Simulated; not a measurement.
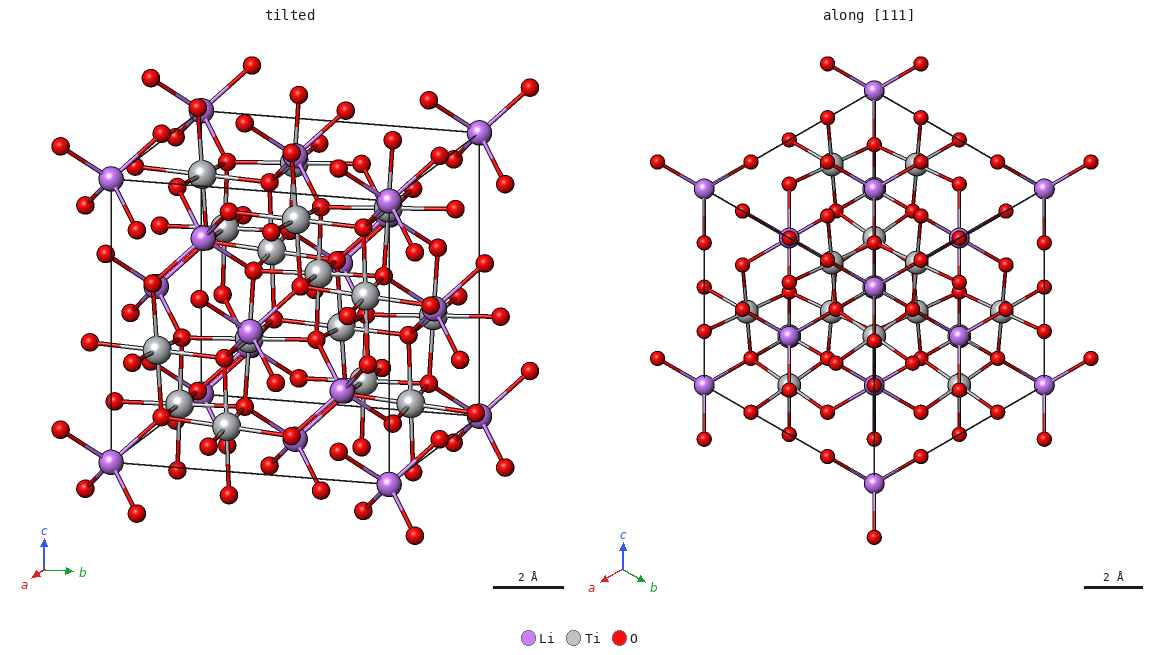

The figure gives a ball-and-stick picture of the atoms, viewed slightly off an axis and along [111]. The edges of the conventional unit cell are marked. A few atoms beyond the faces are included. Cell: a = 8.396 Å, b = 8.396 Å, c = 8.396 Å, α = 90.00°, β = 90.00°, γ = 90.00°.

In words:

It has the composition LiTi2O4. The symmetry is that of Fd-3m (No. 227), on a face-centred cubic lattice. Among the common structure types it is spinel. It has 56 atoms to the cell (8 Li, 16 Ti, 32 O). Li is surrounded by four O in a tetrahedral arrangement at about 2.0 Å. Each Ti is bonded to six O in a distorted octahedral arrangement at about 2.0 Å. The coordination shell of O holds three Ti and one Li in a distorted tetrahedral arrangement (about 2.0 Å to Ti, 2.0 Å to Li). Some metal-metal contacts may not be counted. The bonds build a three-dimensional framework.

Origin of the cell: a structure listed in the Materials Project. Earlier steps of the study may have refined or changed the cell and positions. It was run through an electronic-structure code as a DFT input.

Cost: the run behind this (14 atoms in its input) needed 9.1 s of wall time on one thread of Intel Xeon 6975P-C (Granite Rapids), with a peak memory of 0.51 GiB. The command was `dft run input.yaml --threads 1 --pin off --max-ram 3072MiB --backend cpu --events-out ev --progress --plain --runs-dir out`. The host was shared, and the program was a development build.
